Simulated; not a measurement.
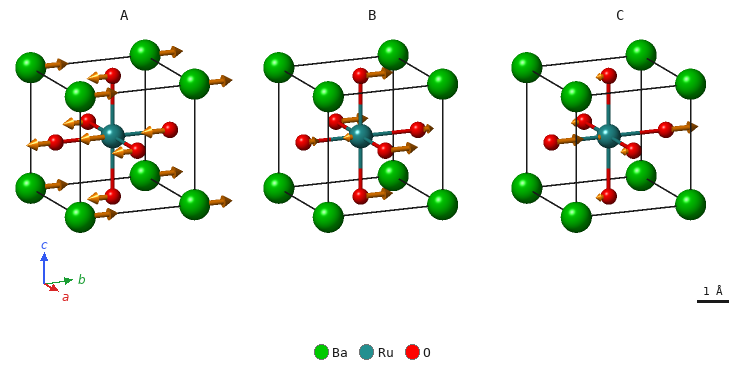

Three optical modes of crystalline BaRuO3 at the zone centre, in no order (one member of each degenerate set). The orange arrows give the relative displacements of the atoms. A ball-and-stick model of the cell of the calculation, seen slightly off an axis. Only the shorter bonds are drawn.

Computed with DFT PBE, scalar-relativistic, plane waves, PAW. Set-up: plane-wave cutoff 420 eV; k-point mesh 10 × 10 × 10; occupations gaussian; smearing width 0.2 eV; collinear spin.

The frequencies depend somewhat on the k-mesh and the smearing.

Rank the modes by frequency, softest first.

Answer. A (131 cm⁻¹), B (211 cm⁻¹), C (459 cm⁻¹). A, T₁u: All motion is along b; the kinetic energy is shared as Ba 52 %, Ru 37 %, O 11 %. B, T₁u: The Ba atoms hardly move; all motion is along b; the kinetic energy is shared as O 75 %, Ru 25 %. C, T₁u: The Ba atoms stay at rest; all motion is along b; it stretches short O–Ru bonds (2.02 Å); the kinetic energy is shared as O 97 %, Ru 3 %. The crystal is metallic in this run.

Run time: the PBE phonon run behind this took 26 min on one thread of Intel Xeon 6975P-C (Granite Rapids), with a peak memory of 1.9 GiB. Launch command: `dft run input.yaml --threads 1 --pin off --max-ram 2560MiB --backend cpu --events-out ev --progress --plain --runs-dir out`. The host was shared, and the program was a development build.
